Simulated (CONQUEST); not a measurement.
**Converge calculation of MoSi2**

MoSi2 (P1, 6 atoms in the cell), computed with Kohn-Sham DFT of a periodic cell, PBE, PseudoDojo NC PBE, no spin polarisation (CONQUEST 1.3).

The structure derives from an entry of the Crystallography Open Database. It belongs to a series of runs on one base structure; here: smearing_width = 0.1.

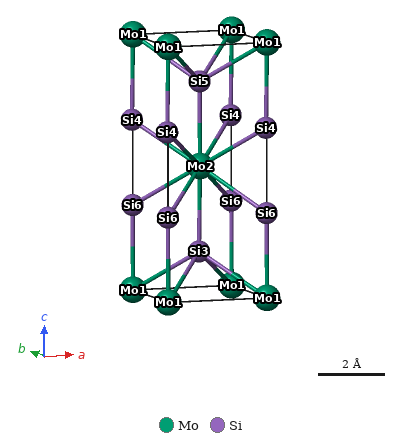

*The input geometry (ball-and-stick view of the cell of the calculation, seen slightly off an axis; atoms are numbered from 1 in the order of the input).*

### Results in brief

```tsv
quantity	value
outcome	converged
space group (tolerance 0.01 Å)	P1 (1)
electrons treated	44
free energy	−4285.6962 eV
Fermi energy of the self-consistent step	−6.030 eV
gap on the k-point mesh	none (metallic)
pressure	9.88 GPa
largest force (length of the vector)	0.441 eV/Å
hardware	1 thread of AMD EPYC (Zen 3), 24 GiB of memory available, shared host
wall time	52 s
peak memory	0.72 GiB
```

Points of doubt noted for this run: small atomic basis. The cell is under a pressure of 9.9 GPa at this level, so it is not at its equilibrium volume.

### Input file
```
IO.Title Si2Mo
IO.Coordinates coords.dat
IO.FractionalAtomicCoords T
IO.Iprint 2
IO.Iprint_init 1
General.NumberOfSpecies 2
General.PseudopotentialType hamann
AtomMove.TypeOfRun static
AtomMove.FullStress T
Grid.GridCutoff 120
DM.SolutionMethod diagon
Diag.MPMesh T
Diag.GammaCentred T
Diag.MPMeshX 7
Diag.MPMeshY 7
Diag.MPMeshZ 3
Diag.kT 0.00367493
minE.SCTolerance 1e-6
Diag.SmearingType 1
Diag.MPOrder 1
SC.MaxIters 100
IO.AtomChargeOutput T
%block ChemicalSpeciesLabel
1 95.940 Mo
2 28.090 Si
%endblock
```

Launched with:
```bash
OMP_NUM_THREADS=1 Conquest
```

### The program's output
```
Simulation cell dimensions:     6.0471 a0 x     6.0471 a0 x    14.8551 a0

      Atomic coordinates (a0)
         Atom         X         Y         Z  Species
            1    0.0232    0.0192    0.0065        1
            2    3.0468    3.0427    7.4341        1
            3    2.9964    3.0774    2.4649        2
            4    6.0200    0.0539    9.8925        2
            5    3.0115    3.0066   12.3659        2
            6    6.0351    6.0302    4.9384        2

         Monkhorst-Pack mesh:   7 x   7 x   3 gamma-centred
        This calculation includes non-local pseudopotentials,
         with a maximum core radius of      7.91802317

    Job title: Si2Mo
    Job to be run: static calculation

    Ground state search:
      Support functions represented with PAO basis
      1:1 PAO to SF mapping
      Non-spin-polarised electrons
      Solving for the K matrix using diagonalisation
      Using order  1 Methfessel-Paxton smearing

    Integration grid size:     32 x   32 x   80

    Integration grid spacing:  0.189 a0 x 0.189 a0 x 0.186 a0

    Number of species:  2
    --------------------------------------------------------
    |   #  mass (au)  Charge (e)  SF Rad (a0)  NSF  Label  |
    --------------------------------------------------------
    |   1     95.940      14.000        8.126   13  Mo     |
    |   2     28.090       4.000        7.370    9  Si     |
    --------------------------------------------------------
          SCF tolerance:                 0.00000100
          SCF iterations:               100

    The functional used will be GGA PBE96

           radial cut-off to be used is taken to be max PAO cut-off radius for this species:    7.918023

           greatest ang. mom. for making density from PAOs:  2

           radial cut-off to be used is taken to be max PAO cut-off radius for this species:    7.120431

           greatest ang. mom. for making density from PAOs:  2
    Minimum blocs/proc is     1280. Maximum blocs/proc is     1280
    set_atom_dens: In set_atomic_density, electrons :      44.000000000000
 matrix_size & matrix_size_padH =           62          62

    Screened ion int: energy:    -121.582825368685 Ha

    new_SC_potl: Starting.  Tolerance:  0.10000E-05

    PulayMixSC: Starting Pulay mixing, A_up =  0.500 A_dn =  0.500
    PulayMixSC: Spin non-polarised calculation.
          Harris-Foulkes Energy            :      -157.561178400131894 Ha
          GroundState Energy (kT --> 0)    :      -157.561158177039545 Ha
          Free Energy (E-TS)               :      -157.561148065493370 Ha
          DFT Total Energy                 :      -157.343742534696872 Ha
          Total number of electrons        :        43.999999999999837
    PulayMixSC: Pulay iteration     1 residual:              0.43686E-02
          Harris-Foulkes Energy            :      -157.558606188627124 Ha
          GroundState Energy (kT --> 0)    :      -157.558591670103283 Ha
          Free Energy (E-TS)               :      -157.558584410841377 Ha
          DFT Total Energy                 :      -157.286571514778814 Ha
          Total number of electrons        :        44.000022885024720
    PulayMixSC: Pulay iteration     2 residual:              0.38467E-02
          Harris-Foulkes Energy            :      -157.500341446118256 Ha
          GroundState Energy (kT --> 0)    :      -157.500353857307971 Ha
          Free Energy (E-TS)               :      -157.500360062902843 Ha
          DFT Total Energy                 :      -157.487894607707915 Ha
          Total number of electrons        :        44.000029352745862
    PulayMixSC: Pulay iteration     3 residual:              0.11937E-02
          Harris-Foulkes Energy            :      -157.496512413916406 Ha
          GroundState Energy (kT --> 0)    :      -157.496542422742834 Ha
          Free Energy (E-TS)               :      -157.496557427156063 Ha
          DFT Total Energy                 :      -157.495991922760567 Ha
          Total number of electrons        :        44.000044992384964
    PulayMixSC: Pulay iteration     4 residual:              0.19167E-03
          Harris-Foulkes Energy            :      -157.496393291716231 Ha
          GroundState Energy (kT --> 0)    :      -157.496418416536613 Ha
          Free Energy (E-TS)               :      -157.496430978946790 Ha
          DFT Total Energy                 :      -157.496391406820237 Ha
          Total number of electrons        :        44.000046190840017
    PulayMixSC: Pulay iteration     5 residual:              0.27826E-04
          Harris-Foulkes Energy            :      -157.496392513328459 Ha
          GroundState Energy (kT --> 0)    :      -157.496417408332263 Ha
          Free Energy (E-TS)               :      -157.496429855834180 Ha
          DFT Total Energy                 :      -157.496392464153530 Ha
          Total number of electrons        :        44.000047182314162
    PulayMixSC: Pulay iteration     6 residual:              0.25102E-05
          Harris-Foulkes Energy            :      -157.496391967778550 Ha
          GroundState Energy (kT --> 0)    :      -157.496416857070102 Ha
          Free Energy (E-TS)               :      -157.496429301715864 Ha
          DFT Total Energy                 :      -157.496391965772546 Ha
          Total number of electrons        :        44.000047918318849
    PulayMixSC: Pulay iteration     7 residual:              0.59258E-06
    PulayMixSC: Reached SCF tolerance of  0.59258E-06 after      7 iterations
      | Number of electrons      =        44.000048
      |* band energy as 2Tr[K.H] =       -38.771585574037523 Ha
      |  screened ion-ion energy =      -121.582825368684766 Ha
      |  Ha correction           =         1.668572890327805 Ha
      |  XC correction           =         1.189446522640893 Ha
      | GS Energy with kT -> 0   =      -157.496416857070102 Ha
      | Free Energy as E-TS      =      -157.496429301715864 Ha
      |* Harris-Foulkes energy   =      -157.496391967778550 Ha
      |* DFT total energy        =      -157.496391965772546 Ha
      |  estimated accuracy      =        -0.000000002006004 Ha

    force: Forces on atoms (Ha/a0)
    force:  Atom   X              Y              Z
    force:     1  -0.0045216747   0.0002545951  -0.0030051871
    force:     2  -0.0045216747   0.0002545951  -0.0030051871
    force:     3   0.0034869120  -0.0049881714  -0.0040644289
    force:     4   0.0034869120  -0.0049881714  -0.0040644289
    force:     5   0.0011834071   0.0049574317   0.0069071553
    force:     6   0.0011834071   0.0049574317   0.0069071553

    force: Maximum force :        0.00690716(Ha/a0) on atom         5 in z direction
    force: Force Residual:        0.00722927 Ha/a0
    force: Total stress:         -9.59478228     0.03563706    -0.07854218 GPa
                             0.03563706    -9.56856233     0.23601162
                            -0.07854218     0.23601162   -10.47413545
    force: Average pressure:      9.87916002 GPa

    force: Finished force
    get_E_and_F: Change in energy during last step of electronic optimisation:  0.54555E-06

    BIBLIOGRAPHY: Please consider citing the following references in the conquest.bib file

    CONQUEST:         Bowler2002pt, Miyazaki2004, Nakata2020
    Basis:            Bowler2019
    DM:               Bowler:2006xr
    Pseudopotentials: Hamann2013, Bowler2019
    XC functional:    Perdew1996
```

### File coords.dat
```
    6.0471235988     0.0000000000     0.0000000000
    0.0000000000     6.0471235988     0.0000000000
    0.0000000000     0.0000000000    14.8551370657
6
  0.0038425000   0.0031695000   0.0004405000 1 T T T
  0.5038425000   0.5031695000   0.5004405000 1 T T T
  0.4955100000   0.5089070000   0.1659290000 2 T T T
  0.9955100000   0.0089070000   0.6659290000 2 T T T
  0.4980135000   0.4972005000   0.8324345000 2 T T T
  0.9980135000   0.9972005000   0.3324345000 2 T T T
```

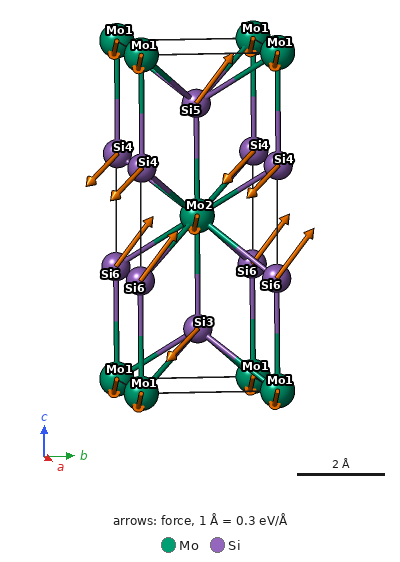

*Forces on the atoms as orange arrows (ball-and-stick view of the cell of the calculation, seen slightly off an axis; atoms are numbered from 1 in the order of the input).*

The largest act on Si5, Si6 (0.44 eV/Å); Si3, Si4 (0.38 eV/Å); Mo1, Mo2 (0.28 eV/Å). The geometry is not a stationary point of this energy.

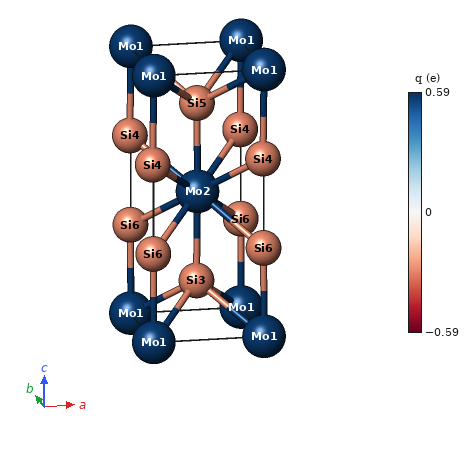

*Mulliken charges, as the colour of each atom (ball-and-stick view of the cell of the calculation, seen slightly off an axis; atoms are numbered from 1 in the order of the input).*

By element: Mo +0.56 and Si −0.28 e.
